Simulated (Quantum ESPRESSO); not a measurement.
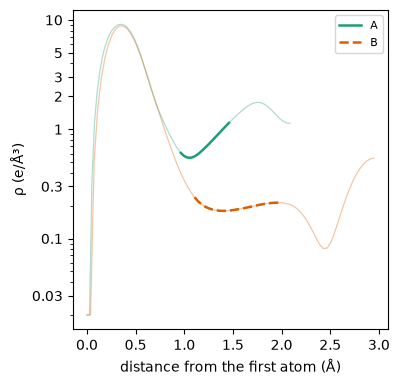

Figure. Ti₃AlC. Valence charge density (pseudo) along straight lines between neighbouring atoms. Thin, pale parts lie inside the atomic spheres.

Space group Pm-3m; a structure from a database of computed crystals, not necessarily the ambient phase.

The calculation used Kohn-Sham DFT of a periodic cell, PBE, SSSP 1.3 efficiency PBE (Quantum ESPRESSO).

In a pseudopotential calculation such maps are meaningful between the atoms, not at the nuclei.

Question: Which curve belongs to which contact (Ti–Al and Ti–C)? The first atom named is at distance zero.

Answer: Curve A: Ti–C (2.08 Å): ρ is about 0.55 e/Å³ halfway. Curve B: Ti–Al (2.95 Å): ρ at the midpoint is about 0.18 e/Å³.

Cost: the PBE single point behind this (5 atoms in its input) took 58 s (wall time) on one thread of Arm Neoverse V2. The host was shared, so the time is rough. Quantum ESPRESSO was version 7.5.
